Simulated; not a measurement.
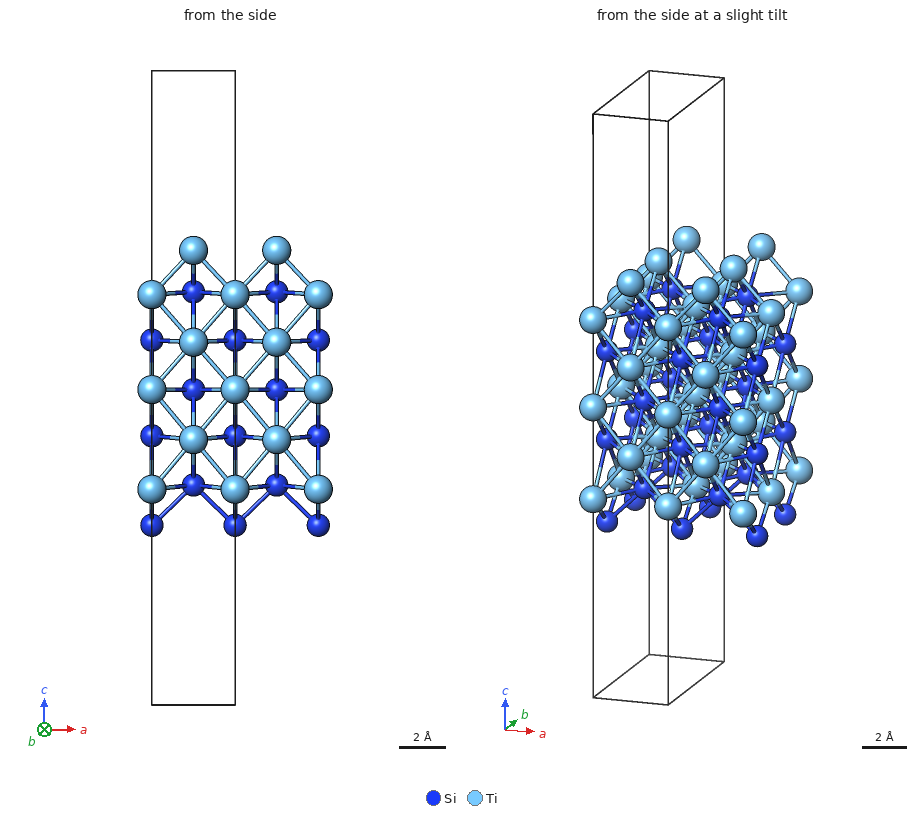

A ball-and-stick picture of a periodic slab, seen from the side and from the side at a slight tilt. The surface normal points up in side views; the box is the simulation cell. 2×1 cells are drawn in the plane, with atoms at the edges repeated.

The cell holds 12 Ti, 12 Si. The slab was cut from bulk TiSi (Cmmm).

**Which species face the vacuum on either side?**

The top face ends in Ti, the bottom face in Si. The faces differ, so the slab can carry a dipole.

**What is the thickness of the slab?**

About 12 Å from the lowest to the highest atom, with about 16 Å of vacuum to the next image.

**Count the planes and say what each contains, starting at the top.**

Seven planes: Ti / TiSi / TiSi / TiSi / TiSi / TiSi / Si.

**Which lattice plane is parallel to the surface?**

(0 0 1).

Run with an electronic-structure code, DFT PBE, scalar-relativistic, plane waves, PAW and these settings: a basis cut at 420 eV, k-point mesh 10×5×1, Gaussian smearing of 0.1 eV, no spin polarisation.

**Estimate the work function for the two faces.**

3.05 eV at the top and 4.81 eV at the bottom.

The structure was taken from a structure based on an entry of the Crystallography Open Database, from which, or from its relaxed cell, a slab was cut. The atoms were relaxed in a fixed cell with DFT PBE, scalar-relativistic, plane waves, PAW.

Cost: the PBE relaxation behind this (24 atoms in its input) took 15 min of wall time on 2 threads of Arm Neoverse V2, with a peak memory of 2.1 GiB. The command was `dft run input.yaml --threads 2 --pin off --max-ram 5120MiB --backend cpu --events-out ev --progress --plain --runs-dir out`. The host was shared, and the program was a development build.
